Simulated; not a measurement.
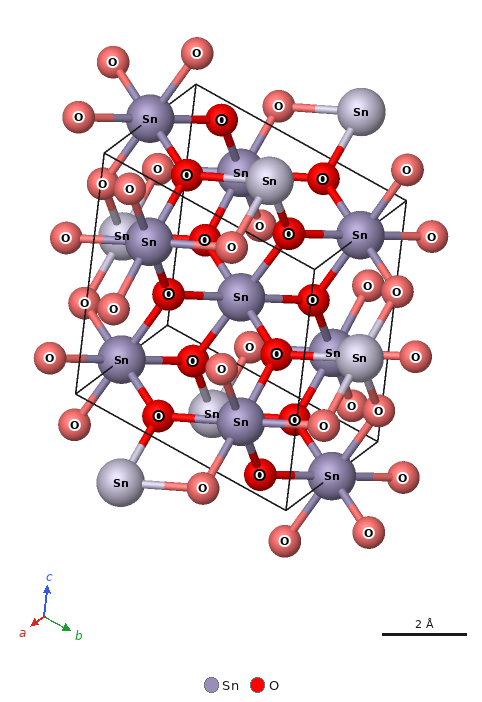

**Figure 1.** The structure (ball-and-stick view of the cell of the calculation, seen slightly off an axis; neighbours outside the cell are drawn fainter).

**Single-point calculation, with input and output: SnO2**

The run: single-point calculation of SnO2 (Imma, 12 atoms in the cell). Method and program: DFT PBEsol, scalar-relativistic, plane waves, PAW, no spin polarisation.

The structure derives from a Materials Project entry. It belongs to a series of runs on one base structure; here: the database's cell and atoms. Figures and captions count atoms from 1; the log counts them from 0 in places.

## The program's output
```
Engine: dft, aarch64-unknown-linux-gnu
Pseudopotentials: kind: paw
Pseudopotential: Sn, paw, valence charge 14, recommended cutoff 420 eV (normal), Sn.paw
Pseudopotential: O, paw, valence charge 6, recommended cutoff 420 eV (normal), O.paw
Functional definition: PBEsol
  exchange = pbesol_x
  correlation = pbesol_c
Crystal: 12 atoms, lattice volume = 151.491 Å³
Basis set: ecut = 420 eV, 2975 PW (Γ), exchange–correlation on 80×80×80 points (8 copies of the dense FFT grid, shifted against one another)
Bands: 64, of which v1, the nominal top of the filled ones, is band 52 counted from 1 (51 counted from 0)
Symmetry: 8 space group operations
Space group: Imma (ITA 74), of the structure as read, at distance tolerance 5.3e-5 Å
k-points: 95 of 512
Non-local potential: Sn, projectors of the file, l = 0: 2, l = 1: 2, l = 2: 2, l = 3: 2
Non-local potential: O, projectors of the file, l = 0: 2, l = 1: 2, l = 2: 1
PAW form: soft (Blöchl's): semilocal exchange-correlation on the pseudo side does not see the compensation charge
PAW frozen core: Sn, regenerated for the run's functional, and the local potential with it (the file was generated under x = pbe(κ = 0.804, μ = 0.2195149727645171), c = pbe(β = 0.06672455060314922))
PAW frozen core: O, regenerated for the run's functional, and the local potential with it (the file was generated under x = pbe(κ = 0.804, μ = 0.2195149727645171), c = pbe(β = 0.06672455060314922))
PAW one-centre angular grid: Sn, 590 points (default); XC on 64 Gauss nodes
PAW one-centre angular grid: O, 110 points (default); XC on 64 Gauss nodes
Initial density: superposition of atomic densities (neutral atoms: chi_scale 0, normalization atom), corrected by the library's trained network
Initial wavefunctions: pseudopotential atomic-orbital guess
Functional: x = pbesol(κ = 0.804, μ = 0.12345679012345678), c = pbesol(β = 0.046)
SCF iter   1: F=—  HF=-28286.108960 eV  |F-HF|=—  |Δ(HF+E_count)|=         —  Δρ=1.64e-2  dr2=3.28e-1  ethr=1.77e-3  ⟨swp⟩=6.3  Hψ=24257  notcnv=0  defer=50
preconditioner: auto → Resta (q_TF=auto, 2.563 Å⁻¹)  ε∞=3.6  [insulator: Δε(μ)=0.391 eV  Ē_g=19.028 eV  σ=0.020 eV  W_gap=1.00  n_scr=42 (ndim 8)  ℏωp=30.8 eV  f_vac=0.037  D(μ)=0.00/eV (n_scr^D=0)  ε∞_Penn≈3.6]
SCF iter   2: F=—  HF=-28286.019202 eV  |F-HF|=—  |Δ(HF+E_count)|=   8.98e-2  Δρ=2.76e-3  dr2=5.29e-3  ethr=3.16e-4  ⟨swp⟩=2.1  Hψ=9484  notcnv=0  defer=630
SCF iter   3: F=—  HF=-28286.018202 eV  |F-HF|=—  |Δ(HF+E_count)|=   1.00e-3  Δρ=1.18e-3  dr2=1.41e-3  ethr=5.09e-6  ⟨swp⟩=2.0  Hψ=10681  notcnv=0  defer=630
SCF iter   4: F=—  HF=-28286.018319 eV  |F-HF|=—  |Δ(HF+E_count)|=   1.17e-4  Δρ=3.46e-4  dr2=1.68e-4  ethr=1.35e-6  ⟨swp⟩=2.0  Hψ=8267  notcnv=0  defer=630
SCF iter   5: F=—  HF=-28286.018370 eV  |F-HF|=—  |Δ(HF+E_count)|=   5.07e-5  Δρ=4.52e-5  dr2=3.93e-6  ethr=1.62e-7  ⟨swp⟩=3.0  Hψ=11287  notcnv=0  defer=630
SCF iter   6: F=—  HF=-28286.018391 eV  |F-HF|=—  |Δ(HF+E_count)|=   2.12e-5  Δρ=5.51e-6  dr2=6.00e-8  ethr=9.62e-11  ⟨swp⟩=11.4  Hψ=32748  notcnv=0
SCF iter   7: F=-28286.018391 eV  HF=-28286.018391 eV  |F-HF|=6.24e-9  |Δ(HF+E_count)|=   5.00e-8  Δρ=2.89e-6  dr2=1.23e-8  ethr=5.77e-11  ⟨swp⟩=2.8  Hψ=20524  notcnv=0
SCF 1 converged in 7 iterations: F = -28286.018391 eV  dr2 = 1.23e-8
  greatest PAW one-centre occupation: 0.996 electrons in one spin orbital (limit 2), on the Sn atom at site 2 (counted from 0), in its partial waves of l = 2
```

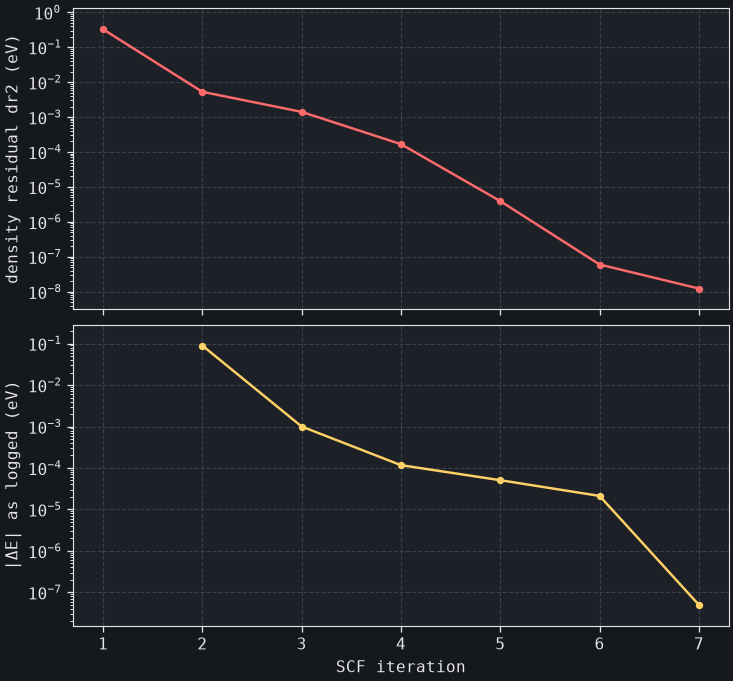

**Figure 2.** Convergence of the self-consistent field: density residual dr2 and size of the energy change against the SCF iteration. The residual falls at every step.

```
SCF converged after 7 iterations
Free energy (F): -28286.018391 eV
Harris-Foulkes:  -28286.018391 eV  (|F-HF|=6.24e-9)
Internal energy: -28286.018391 eV  (E = F + TS)
E sigma→0 (E₀):  -28286.018391 eV
Fermi energy:    8.825323 eV
--- Per-component energies (eV) ---
  E_band       = -326.272408
  E_kinetic    = 2149.014261
  E_local      = -5930.247827  (includes V_loc(G=0)·N_el)
  E_nonlocal   = 276.643980
  E_hartree    = 3035.458610
  E_xc         = -2084.636140
  E_vxc        = -1119.716937  (∫ρ·V_xc dr)
  E_paw        = -17523.579274  (= ΣΔE_a)
  E_vpaw       = -1772.905069  (= ΣTr[D̂ρ^β])
  E_aug_tail   = 0.019584  (compensation charges beyond the density's cutoff)
  E_ewald      = -8210.113249
  E_core_change = 1.421662  (= ΣΔE_core)
  E_smearing   = -0.000000  (= −TS)
  E_closure    = -0.000000  (closes the sum)
  Σ components = -28286.018391   (vs F -28286.018391, Δ=0.00e0)
--- Forces (eV/Å), atoms counted from 1 ---
  atom   1  Sn     0.00000000     0.00000000     0.05927708
  atom   2  Sn     0.00000000     0.00000000    -0.05927708
  atom   3  Sn    -0.00000000     0.00000000    -0.00000000
  atom   4  Sn     0.00000000     0.00000000    -0.00000000
  atom   5  O     -0.03921296     0.00000000    -0.08987657
  atom   6  O      0.00000000    -0.09062178    -0.03353348
  atom   7  O      0.03921296     0.00000000    -0.08987657
  atom   8  O      0.00000000     0.09062178    -0.03353348
  atom   9  O      0.00000000    -0.09062178     0.03353348
  atom  10  O      0.00000000     0.09062178     0.03353348
  atom  11  O     -0.03921296     0.00000000     0.08987657
  atom  12  O      0.03921296     0.00000000     0.08987657
  max |Σ_I F_I| component: 4.86e-17 eV/Å
--- Stress (GPa, compression-positive) ---
       -7.731684       0.000000       0.000000
        0.000000      -6.004842       0.000000
        0.000000       0.000000      -5.977906
  P = ⅓ Tr σ = -6.5715 GPa (-65.715 kbar)
--- Band table (eV; the first three rows and the last of 95) ---
  k-point 0: bands = ["-12.4119", "-12.1965", "-12.1959", "-11.7901", "-11.7897", "-11.7551", "-11.5539", "-11.5316", "-11.5315", "-11.4589", "-11.4264", "-11.4207", "-11.4203", "-11.3706", "-11.3706", "-11.3561", "-11.3323", "-11.3313", "-11.3269", "-11.3267", "-10.0363", "-8.2986", "-8.2962", "-8.2925", "-8.2900", "-7.0942", "-7.0940", "-6.7721", "0.5221", "0.7330", "0.7352", "3.7294", "3.7304", "4.6242", "4.6249", "4.7272", "5.6166", "6.0126", "6.0128", "6.1102", "6.1103", "6.5545", "6.5663", "7.2816", "7.2826", "7.6341", "7.6380", "7.7720", "7.7824", "7.8178", "7.8271", "8.5591", "9.0915", "12.7717", "12.7744", "14.0898", "14.4258", "14.4263", "16.9918", "16.9921", "18.4546", "18.5438", "18.9289", "18.9302"]
  k-point 1: bands = ["-12.3853", "-12.2081", "-12.1753", "-11.8018", "-11.7562", "-11.7493", "-11.5668", "-11.5630", "-11.5451", "-11.4661", "-11.4236", "-11.4181", "-11.4180", "-11.3714", "-11.3707", "-11.3573", "-11.3435", "-11.3417", "-11.3321", "-11.3314", "-9.9910", "-8.3672", "-8.3046", "-8.2493", "-8.2422", "-7.1391", "-7.0940", "-6.8080", "0.5732", "0.8291", "0.8792", "3.8328", "3.8335", "4.4716", "4.6597", "4.7691", "5.2853", "5.6806", "5.9471", "6.0733", "6.1570", "6.6160", "6.6911", "7.1234", "7.1487", "7.6147", "7.6183", "7.6803", "7.7604", "7.7760", "7.8315", "8.4962", "9.6303", "12.8617", "12.8959", "14.0936", "14.6493", "14.6498", "16.9068", "17.0888", "18.0371", "18.7080", "18.8630", "19.0003"]
  k-point 2: bands = ["-12.3123", "-12.2169", "-12.1149", "-11.8386", "-11.7682", "-11.6875", "-11.6492", "-11.6341", "-11.5258", "-11.4682", "-11.4162", "-11.4146", "-11.4101", "-11.3745", "-11.3738", "-11.3703", "-11.3671", "-11.3607", "-11.3437", "-11.3430", "-9.8505", "-8.5885", "-8.2966", "-8.1617", "-8.1052", "-7.2666", "-7.0821", "-6.8953", "0.7328", "1.0654", "1.2875", "4.0117", "4.1280", "4.1346", "4.5154", "4.7720", "4.9221", "5.3285", "5.7636", "5.8067", "5.9768", "6.5695", "6.7662", "6.9510", "7.1143", "7.4621", "7.5434", "7.5779", "7.7309", "7.8255", "7.8300", "8.3583", "10.6072", "13.0112", "13.2412", "14.1487", "15.1970", "15.2327", "16.7269", "17.2820", "17.6645", "18.2357", "18.7266", "18.9534"]
  k-point 94: bands = ["-12.1861", "-12.1856", "-12.1737", "-12.1733", "-11.7764", "-11.7760", "-11.5336", "-11.5335", "-11.5308", "-11.5307", "-11.4186", "-11.4184", "-11.3852", "-11.3851", "-11.3756", "-11.3756", "-11.3373", "-11.3363", "-11.3259", "-11.3258", "-8.4589", "-8.4524", "-8.4153", "-8.4143", "-8.4007", "-8.3942", "-7.0215", "-7.0209", "1.4433", "1.4437", "2.9848", "2.9864", "4.4521", "4.4529", "4.7811", "4.7814", "4.8163", "4.8179", "5.6097", "5.6160", "5.9487", "5.9540", "6.6537", "6.6538", "7.0079", "7.0131", "7.2097", "7.2142", "7.3689", "7.3702", "7.7061", "7.7077", "12.7116", "12.7125", "14.0194", "14.0265", "15.5435", "15.5518", "17.7226", "17.7368", "18.6471", "18.6533", "18.8552", "18.8577"]
--- Löwdin populations: 12 sites ---
  site symbol       q [e]
     0     Sn     12.3226
     1     Sn     12.3226
     2     Sn     12.3227
     3     Sn     12.3227
     4      O      6.7732
     5      O      6.7732
     6      O      6.7732
     7      O      6.7732
     8      O      6.7732
     9      O      6.7732
    10      O      6.7732
    11      O      6.7732
  spilling = 0.005040 (of n_electrons = 104.000000)
```

## File populations.tsv
```
# site	symbol	l	j	q
# orbitals = lowdin
# n_electrons = 104.000000
# spilling = 0.005040
0	Sn	0_5S	-	0.908387
0	Sn	1_5P	-	1.420644
0	Sn	2_4D	-	9.993553
1	Sn	0_5S	-	0.908387
1	Sn	1_5P	-	1.420644
1	Sn	2_4D	-	9.993553
2	Sn	0_5S	-	0.908425
2	Sn	1_5P	-	1.420667
2	Sn	2_4D	-	9.993560
3	Sn	0_5S	-	0.908425
3	Sn	1_5P	-	1.420667
3	Sn	2_4D	-	9.993560
4	O	0_2S	-	1.730407
4	O	1_2P	-	5.042757
5	O	0_2S	-	1.730461
5	O	1_2P	-	5.042716
6	O	0_2S	-	1.730407
6	O	1_2P	-	5.042757
7	O	0_2S	-	1.730461
7	O	1_2P	-	5.042716
8	O	0_2S	-	1.730461
8	O	1_2P	-	5.042716
9	O	0_2S	-	1.730461
9	O	1_2P	-	5.042716
10	O	0_2S	-	1.730407
10	O	1_2P	-	5.042757
11	O	0_2S	-	1.730407
11	O	1_2P	-	5.042757
```

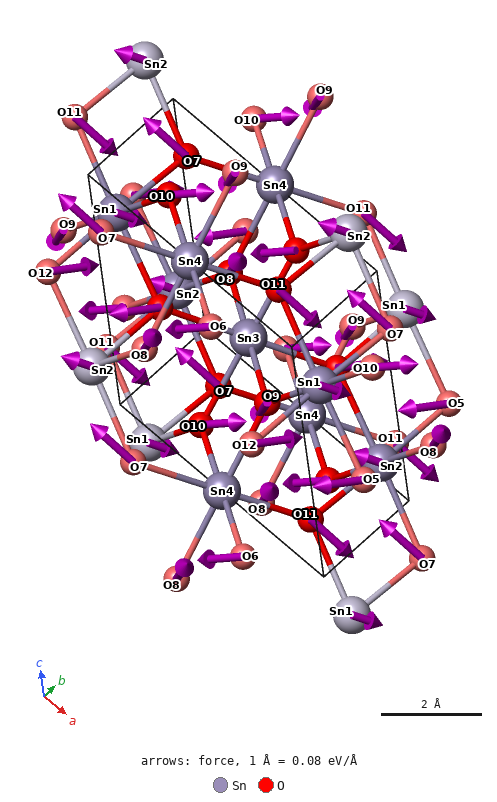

**Figure 3.** Forces on the atoms as pink arrows (ball-and-stick view of the cell of the calculation, seen slightly off an axis; neighbours outside the cell are drawn fainter; atoms are numbered from 1 in the order of the input). The largest act on all 8 O atoms (0.10 eV/Å); Sn1, Sn2 (0.06 eV/Å). The geometry is not a stationary point of this energy.

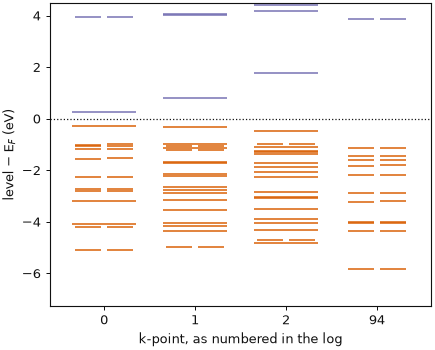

**Figure 4.** Kohn–Sham levels near the Fermi level (dotted) at the few k-points that the log prints; levels within 0.02 eV of each other stand side by side. Among these points the highest filled and lowest empty levels are 0.53 eV apart, which is the gap on the mesh.

The run was set up as follows.

## Input file
```yaml
crystal:
  lattice:
    - [-3.248897, 3.41447, 3.414021]
    - [3.248897, -3.41447, 3.414021]
    - [3.248897, 3.41447, -3.414021]
  atoms:
    - { symbol: Sn, position: [0.996401, 0.246401, 0.75] }
    - { symbol: Sn, position: [0.003599, 0.753599, 0.25] }
    - { symbol: Sn, position: [0.5, 0.5, 0.5] }
    - { symbol: Sn, position: [0.5, 0.0, 0.0] }
    - { symbol: O, position: [0.193504, 0.196226, 0.502722] }
    - { symbol: O, position: [0.697565, 0.75406, 0.943505] }
    - { symbol: O, position: [0.193504, 0.690782, 0.997278] }
    - { symbol: O, position: [0.310555, 0.75406, 0.556495] }
    - { symbol: O, position: [0.689445, 0.24594, 0.443505] }
    - { symbol: O, position: [0.302435, 0.24594, 0.056495] }
    - { symbol: O, position: [0.806496, 0.309218, 0.002722] }
    - { symbol: O, position: [0.806496, 0.803774, 0.497278] }
basis:
  ecutwfc: 420
kpoints:
  mp_grid: { grid: [8, 8, 8] }
hamiltonian:
  xc: pbesol
scf:
  occupations: { method: gaussian, width: 0.02 }
output:
  forces: true
  stress: true
  eigenvalues: true
  populations: true
```

Command:
```bash
dft run input.yaml --threads 2 --pin off --max-ram 3584MiB --backend cpu --events-out ev --progress --plain --runs-dir out
```

## Results in brief

| quantity | value |
| --- | --- |
| outcome | converged |
| space group (tolerance 0.01 Å) | Imma (74) |
| electrons treated | 104 |
| free energy | −28286.0184 eV |
| Fermi energy | 8.825 eV |
| gap on the k-point mesh | 0.53 eV |
| pressure | −6.57 GPa |
| largest force (length of the vector) | 0.098 eV/Å |
| hardware | 2 threads of Arm Neoverse N1, 24 GiB of memory available, shared host |
| wall time | 69 s (CPU time 2.3 min) |
| peak memory | 0.85 GiB |

The cell is under a tension of 6.6 GPa at this level, so it is not at its volume of zero pressure.
